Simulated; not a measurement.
```xyz
24
Lattice="-2.5145 4.3552 0.0000 5.0290 0.0000 0.0000 0.0000 0.0000 -13.5148" Properties=species:S:1:pos:R:3 pbc="T T T"
Li    0.0000    2.9035  -11.2623
Li    0.0000    0.0000   -6.7574
Li    2.5145    1.4517   -2.2525
Os    2.5145    1.4517   -9.0099
Os    0.0000    2.9035   -4.5049
Os    0.0000    0.0000    0.0000
F     3.1487    0.0361  -10.1070
F     0.6342    1.4879   -5.6021
F     3.1486    2.9396   -1.0971
F     0.9714    1.6103  -10.1070
F    -1.5430    3.0621   -5.6021
F     3.4859    0.1586   -1.0971
F     3.4234    2.7088  -10.1070
F     0.9089    4.1605   -5.6021
F     0.9089    1.2570   -1.0971
F    -0.6342    1.4156  -12.4176
F     1.8803    2.8673   -7.9126
F    -0.6342    4.3191   -3.4077
F    -0.9714    4.1966  -12.4176
F     4.0575    1.2931   -7.9126
F     1.5431    2.7449   -3.4077
F     1.6056    3.0982  -12.4176
F     1.6056    0.1947   -7.9126
F    -0.9089    1.6464   -3.4077
```

Space group R-3; a structure from a database of computed crystals, not necessarily the ambient phase; computed pressure about 3 GPa in this cell; spin-polarised.

All numbers below come from an electronic-structure code, DFT PBE, scalar-relativistic, plane waves, PAW.

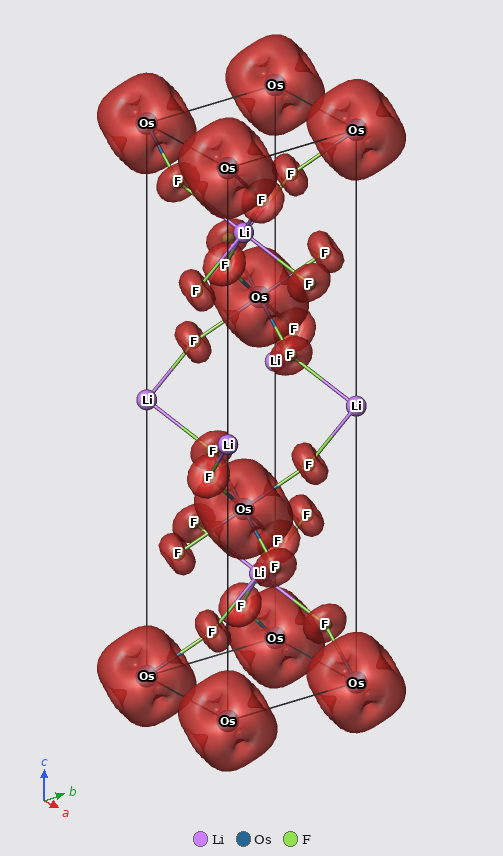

LiOsF$_{6}$. Isosurfaces of the magnetisation density (up minus down) at +0.1 (red) and −0.1 e/Å³ (blue), seen slightly off an axis. Sticks mark near contacts.

In a PAW calculation such maps are meaningful between the atoms, not at the nuclei.

### Which atoms carry the moments, and with what signs?

The spin density sits on Os: +1.4 μB (×3) in one cell of 24 atoms, with smaller moments on F (up to +0.12 μB): parallel moments, as they must be, since the calculation's own cell holds one magnetic site. The cell of the calculation (8 atoms) carries 3.0 μB of net spin moment. Only one sign reaches the isovalue.

The PBE single point behind this (8 atoms in its input) needed 91 s of wall time on one thread of Intel Xeon Platinum 8488C (Sapphire Rapids), with a peak memory of 0.9 GiB. The command was `dft run input.yaml --threads 1 --pin off --max-ram 2560MiB --backend cpu --events-out ev --progress --plain --runs-dir out`. The host was shared, so the time is rough. The program was a development build.
